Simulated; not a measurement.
## Run report: Ta5N6, single-point calculation (part 2 of 2)

Continued. System: Ta5N6 (slab, 22 atoms in the cell). Method: DFT r2SCAN, scalar-relativistic, plane waves, PAW, no spin polarisation; cutoff 500 eV, 9×9×1 k-mesh, Gaussian smearing of 0.1 eV. The structure derives from an entry of the Crystallography Open Database. It belongs to a series of runs on one base structure; here: (0 0 1) slab cut from the bulk.

Geometry of the input (Å; fractional positions):
```
5.1996  0.0000  0.0000
-2.5998  4.5030  0.0000
0.0000  0.0000  23.7311
Ta 0.0000  0.0000  0.3160
N  -0.0000  0.3924  0.3160
N  0.3924  0.0000  0.3160
N  0.6076  0.6076  0.3160
Ta 0.3333  0.6667  0.3774
Ta 0.6667  0.3333  0.3774
Ta 0.0000  0.0000  0.4387
N  -0.0000  0.3924  0.4387
N  0.3924  0.0000  0.4387
N  0.6076  0.6076  0.4387
Ta 0.3333  0.6667  0.5000
Ta 0.6667  0.3333  0.5000
Ta 0.0000  0.0000  0.5613
N  -0.0000  0.3924  0.5613
N  0.3924  0.0000  0.5613
N  0.6076  0.6076  0.5613
Ta 0.3333  0.6667  0.6226
Ta 0.6667  0.3333  0.6226
Ta 0.0000  0.0000  0.6840
N  -0.0000  0.3924  0.6840
N  0.3924  0.0000  0.6840
N  0.6076  0.6076  0.6840
```

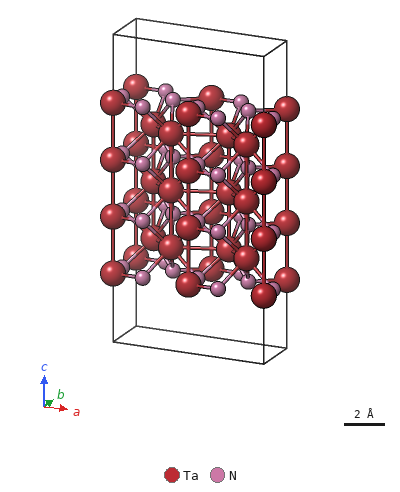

The input geometry (ball-and-stick view of the 2 × 1 repeat of the cell, with the vacuum cut short, seen slightly off an axis). An atom can appear more than once, as a periodic image.

Output, continued:
```
--- Stress (GPa, compression-positive) ---
       -2.860637       0.000000      -0.000000
        0.000000      -2.860637       0.000000
       -0.000000       0.000000      -6.410975
  P = ⅓ Tr σ = -4.0441 GPa (-40.441 kbar)
--- Band table (eV; the first three rows and the last of 12) ---
  k-point 0: bands = ["-65.8330", "-65.7858", "-65.4368", "-65.4361", "-65.3898", "-65.3891", "-65.3253", "-65.3034", "-64.9809", "-64.9809", "-32.0228", "-31.9773", "-31.9773", "-31.8357", "-31.6340", "-31.6340", "-31.5571", "-31.5571", "-31.5432", "-31.5432", "-31.3898", "-31.3898", "-31.3582", "-31.3456", "-31.3456", "-31.3303", "-31.1968", "-31.1885", "-31.1325", "-31.1325", "-31.1281", "-31.1281", "-31.0960", "-31.0621", "-30.8567", "-30.7986", "-30.7986", "-30.7985", "-30.7985", "-30.7387", "-13.4617", "-12.4060", "-11.6543", "-11.6543", "-11.3616", "-11.3616", "-10.1087", "-10.0028", "-8.7736", "-8.7736", "-8.7733", "-8.7733", "-3.4127", "-3.0340", "-2.3463", "-2.3463", "-1.9842", "-1.9842", "-1.5937", "-1.3685", "-1.3685", "-1.1907", "-1.0036", "-1.0036", "-0.7955", "-0.1807", "-0.1807", "0.1722", "0.1722", "0.4101", "0.6537", "1.2903", "1.2903", "1.3303", "1.3303", "1.4502", "1.6548", "1.6752", "1.6752", "1.7675", "1.7675", "2.4793", "2.4793", "2.5349", "2.5549", "2.7612", "2.8903", "2.8918", "2.8918", "3.7248", "3.7248", "3.8281", "4.6575", "4.6957", "4.6957", "5.0604", "5.0604", "5.7662", "6.6971", "7.0896", "7.0896", "7.2746", "7.2746", "7.3169", "7.3169", "7.6190", "7.6190", "7.8991", "7.9282", "7.9282", "8.2106", "8.4061", "8.4061", "8.6298", "8.8000", "8.8000", "8.8112"]
  k-point 1: bands = ["-65.8317", "-65.7870", "-65.4355", "-65.4348", "-65.3911", "-65.3904", "-65.3254", "-65.3034", "-64.9809", "-64.9809", "-32.0218", "-31.9870", "-31.9739", "-31.8411", "-31.6269", "-31.6235", "-31.5696", "-31.5572", "-31.5495", "-31.5384", "-31.3771", "-31.3762", "-31.3721", "-31.3546", "-31.3415", "-31.3065", "-31.1959", "-31.1928", "-31.1504", "-31.1399", "-31.1300", "-31.1265", "-31.0831", "-31.0657", "-30.8562", "-30.8012", "-30.8010", "-30.7993", "-30.7992", "-30.7391", "-13.3896", "-12.3680", "-11.6585", "-11.6530", "-11.4112", "-11.3750", "-10.0617", "-9.9661", "-8.8061", "-8.8046", "-8.7846", "-8.7837", "-3.3695", "-3.0440", "-2.4495", "-2.3366", "-2.1215", "-1.9686", "-1.5929", "-1.5438", "-1.3373", "-1.1835", "-1.0078", "-0.9781", "-0.6784", "-0.2835", "-0.1158", "0.0700", "0.1936", "0.3638", "0.6886", "1.0975", "1.1221", "1.2301", "1.3135", "1.4084", "1.4817", "1.6884", "1.8017", "1.9263", "2.0424", "2.3445", "2.4924", "2.5050", "2.6281", "2.6839", "2.8380", "2.9430", "3.0699", "3.6989", "3.8475", "3.9116", "4.3523", "4.6304", "4.7477", "4.9313", "5.4827", "5.7473", "6.4229", "7.1734", "7.2149", "7.2485", "7.3166", "7.3758", "7.4540", "7.4950", "7.5663", "7.6758", "7.8938", "8.2025", "8.2328", "8.2635", "8.2915", "8.7596", "8.8565", "8.8586", "8.9085"]
  k-point 2: bands = ["-65.8281", "-65.7906", "-65.4319", "-65.4312", "-65.3946", "-65.3939", "-65.3256", "-65.3035", "-64.9810", "-64.9810", "-32.0177", "-32.0091", "-31.9587", "-31.8568", "-31.6165", "-31.6041", "-31.5961", "-31.5591", "-31.5467", "-31.5336", "-31.4028", "-31.3518", "-31.3465", "-31.3359", "-31.3337", "-31.2857", "-31.2044", "-31.2012", "-31.1797", "-31.1612", "-31.1233", "-31.1222", "-31.0764", "-31.0719", "-30.8556", "-30.8048", "-30.8039", "-30.8011", "-30.8011", "-30.7401", "-13.1849", "-12.2668", "-11.6739", "-11.6500", "-11.5591", "-11.4099", "-9.9279", "-9.8583", "-8.9007", "-8.8979", "-8.8126", "-8.8108", "-3.2758", "-3.0562", "-2.6751", "-2.4844", "-2.3149", "-1.9287", "-1.6305", "-1.5735", "-1.3310", "-1.1578", "-1.0281", "-0.9270", "-0.8518", "-0.2798", "-0.1506", "0.0893", "0.0966", "0.3252", "0.5655", "0.7608", "0.8696", "1.2193", "1.3144", "1.3815", "1.4231", "1.6781", "1.8458", "2.0880", "2.1844", "2.3189", "2.3937", "2.4935", "2.5096", "2.7077", "3.0037", "3.0541", "3.3962", "3.5828", "4.0126", "4.0421", "4.1452", "4.4635", "4.6028", "4.9200", "5.5045", "6.1648", "6.1882", "7.0335", "7.1659", "7.1762", "7.3703", "7.3773", "7.4115", "7.5449", "7.8632", "7.8724", "8.0612", "8.0864", "8.2390", "8.2625", "8.3180", "8.6703", "8.9826", "9.0328", "9.0416"]
  k-point 11: bands = ["-65.8093", "-65.8093", "-65.4130", "-65.4130", "-65.4123", "-65.4123", "-65.3262", "-65.3039", "-64.9811", "-64.9810", "-32.0299", "-31.9539", "-31.9539", "-31.8132", "-31.8132", "-31.6185", "-31.6116", "-31.5072", "-31.4386", "-31.4386", "-31.4349", "-31.4349", "-31.3226", "-31.3226", "-31.3018", "-31.2678", "-31.2678", "-31.2264", "-31.2264", "-31.1323", "-31.1323", "-31.0957", "-31.0925", "-31.0813", "-30.8564", "-30.7994", "-30.7994", "-30.7976", "-30.7976", "-30.7436", "-12.2013", "-12.2013", "-11.9869", "-11.7151", "-11.6984", "-11.6984", "-9.2192", "-9.2192", "-9.2177", "-9.2177", "-9.1656", "-9.1637", "-2.9313", "-2.9313", "-2.9113", "-2.4286", "-2.4286", "-2.3467", "-2.3283", "-2.3283", "-1.5552", "-0.8655", "-0.8462", "-0.8462", "-0.6824", "-0.1069", "-0.1069", "-0.0308", "-0.0308", "0.3168", "0.3437", "0.3958", "0.6552", "0.6552", "1.0247", "1.0247", "1.4530", "1.4530", "1.6166", "1.8345", "1.8345", "2.3219", "2.8068", "2.9939", "2.9939", "3.2825", "3.4201", "3.4284", "3.4284", "3.4589", "3.4589", "3.7991", "4.0889", "4.3656", "4.3656", "4.5981", "4.5981", "6.7640", "6.9747", "7.2121", "7.3601", "7.3601", "7.4441", "7.4441", "7.9583", "7.9741", "7.9741", "7.9782", "8.4038", "8.4038", "8.7063", "8.7063", "8.8175", "8.8175", "9.0238", "9.0387", "9.2603"]
```

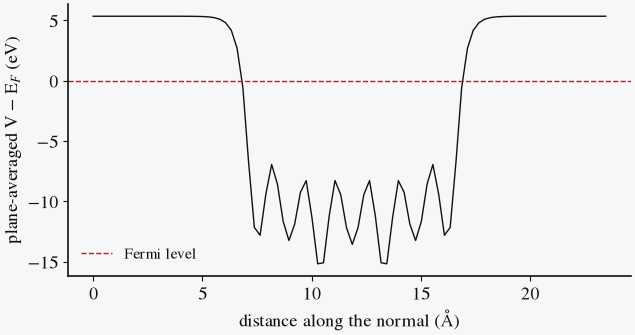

Plane average of the electrostatic potential energy of an electron across the cell, from the Fermi level. The vacuum level lies 5.34 eV above the Fermi level.

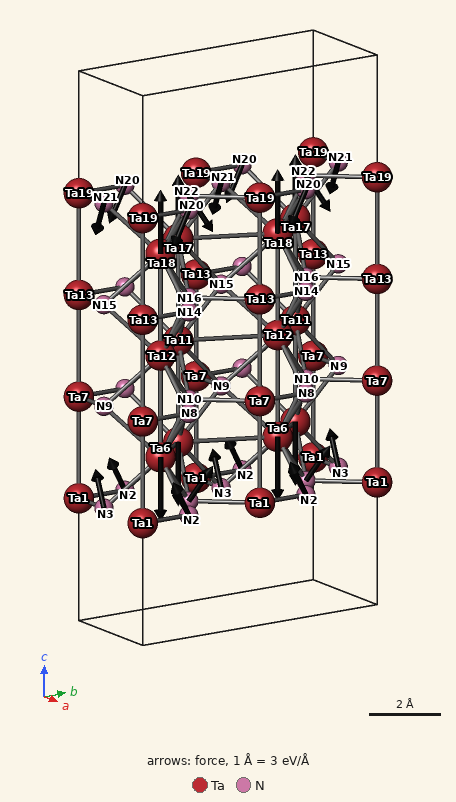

Forces on the atoms as black arrows (ball-and-stick view of the 1 × 2 repeat of the cell, with the vacuum cut short, seen slightly off an axis; atoms are numbered from 1 in the order of the input); the smallest are left out. The largest act on Ta5, Ta6, Ta17, Ta18 (5.52 eV/Å); N2, N3, N4, N20, N21, N22 (3.72 eV/Å). The geometry is not a stationary point of this energy.

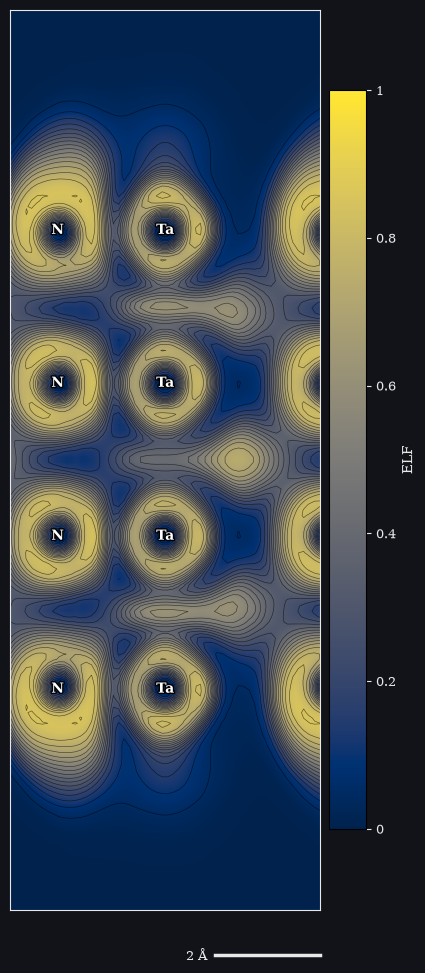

ELF on the (11̄0) plane of the calculation cell, a cut from vacuum to vacuum. Ta–N (2.04 Å): the ELF is about 0.35 at the midpoint. Ta–Ta (2.91 Å): the ELF is about 0.40 at the midpoint; no localised pair between them. The strong features right at Ta lie inside the PAW spheres (semicore, d or f shells) and say nothing about bonding. The fields are those of the smooth PAW valence density.

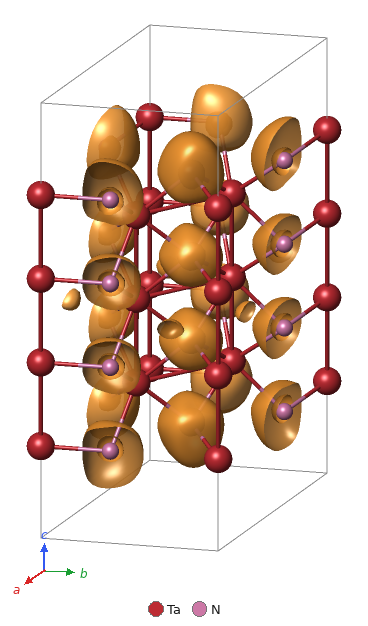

Isosurface of the electron localisation function at 0.65 (orange), seen at an oblique angle. Core shells and regions of very low density are left out. Sticks mark near contacts. Profiles from the grid: Ta–N (2.04 Å): the ELF is about 0.35 at the midpoint. Ta–Ta (2.91 Å): the ELF is about 0.40 at the midpoint; no shared electron pair.

Cost: the r2SCAN single point behind this (22 atoms in its input) took 33 s of wall time on 2 threads of AMD EPYC 9R45 (Zen 5), with a peak memory of 2.4 GiB. The command was `dft run input.yaml --threads 2 --pin off --max-ram 5120MiB --backend cpu --events-out ev --progress --plain --runs-dir out`. The host was shared with other jobs. The program was a development build.
